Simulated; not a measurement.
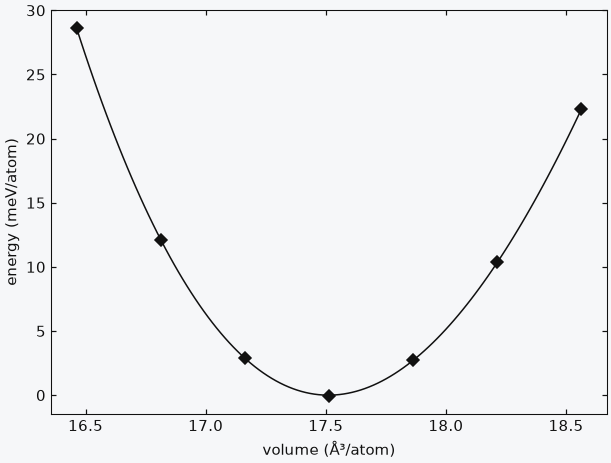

The figure shows the energy against volume for InPd, space group Pm-3m (No. 221).

Starting cell:
```xyz
2
Lattice="3.2719 0.0000 0.0000 0.0000 3.2719 0.0000 0.0000 0.0000 3.2719" Properties=species:S:1:pos:R:3 pbc="T T T"
In    0.0000    0.0000    0.0000
Pd    1.6359    1.6359    1.6359
```

How it was computed, with an electronic-structure code: plane-wave DFT, no spin polarisation; energies at scaled volumes of the given cell, shape and fractions fixed, counted from the fit's minimum, third-order Birch-Murnaghan fit. Level: HSE06.

- k mesh: 6×6×6
- occupations: Fermi–Dirac
- smearing width: 0.05 eV
- potentials: built-in PAW
- wave cutoff: 420 eV
- density cutoff: 1680 eV

This calculation gives: equilibrium volume 17.51 Å³/atom and bulk modulus 128 GPa.

Now In is replaced by Cu on all its sites, which gives CuPd in the same structure. The second calculation uses k mesh 6×6×6. Predict the effect.

The equilibrium volume falls from 17.51 to 13.51 Å³/atom (−23 %) and the bulk modulus rises from 128 to 151 GPa (+18 %).

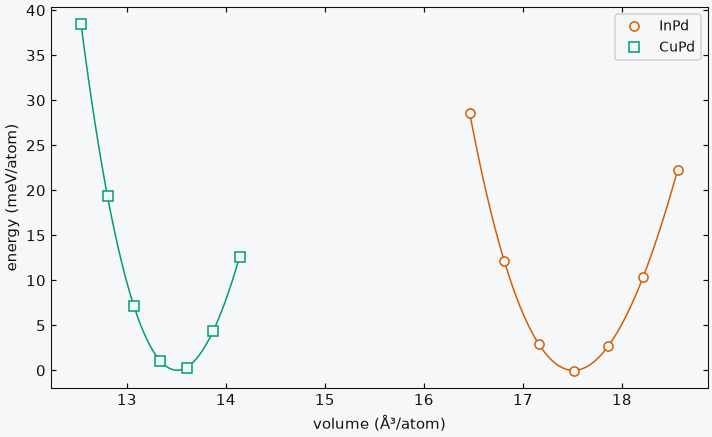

The two results together.

For CuPd, limits of the calculation: coarse k mesh.

V0 and the bulk modulus come from third-order Birch–Murnaghan fits.

Run times: of two timed runs behind this (HSE06 equation of state; inputs of 2 atoms), the shorter needed 1.9 min of wall time and the longer 2.8 min, on 2 threads of AMD EPYC 7R13 (Zen 3). The hosts were shared, so the times are rough. The program was a development build.
